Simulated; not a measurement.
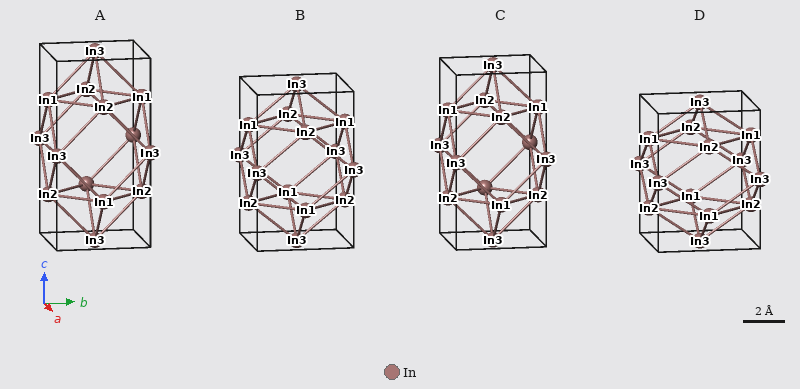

4 geometries from one relaxation of crystalline In (set up in I4/mmm) (coarse preliminary run), in shuffled order. Style: ball-and-stick. Shown: the conventional cell (2 times the calculation's cell), slightly off an axis. Lengths and directions refer to the drawn axes.

Case: 2 of 2 Na taken out, relaxed.

All numbers below come from DFT PBE, scalar-relativistic, plane waves, PAW. Set-up: plane-wave cutoff 420 eV; k-point mesh 6 × 6 × 6; occupations gaussian; smearing width 0.1 eV; no spin polarisation; cell and atoms relaxed; force threshold 0.0325 eV/Å; at most 70 steps.

> Put them in the order of the run, from the start to the converged end.

A, C, B, D. They are steps 0, 3, 5, 9, at +91.0 meV per atom, +32.1 meV per atom, +8.2 meV per atom relative to the last. The atoms keep their places relative to the cell (all moves are under 0.005 Å). The drawn cell changes as follows: a = b 4.720 → 5.139 Å (+8.9 %), c 9.557 → 6.990 Å (−26.9 %); the volume changes by −13.3 %. Some distances before and after: In1–In2 3.337 → 3.634 Å, In1–In3 3.358 → 3.108 Å. Bond angles that change, for instance: In3–In1–In3 89.3° → 111.6°, In3–In1–In3 120.4° → 108.4°. The space group stays I4/mmm (No. 139). The energy falls by 91.0 meV per atom in 8 accepted moves (9 points after the start). All forces vanish by symmetry, so only the cell relaxes. Pressure: −3.02 GPa at the start and −0.05 GPa at the end. At 1 point the geometry stayed and the basis and grid were re-selected for the new cell (energy shift of less than 0.05 meV per atom at most each time). The run took 24 s on 2 threads of Arm Neoverse V1, on a shared host, peak memory 0.41 GiB.
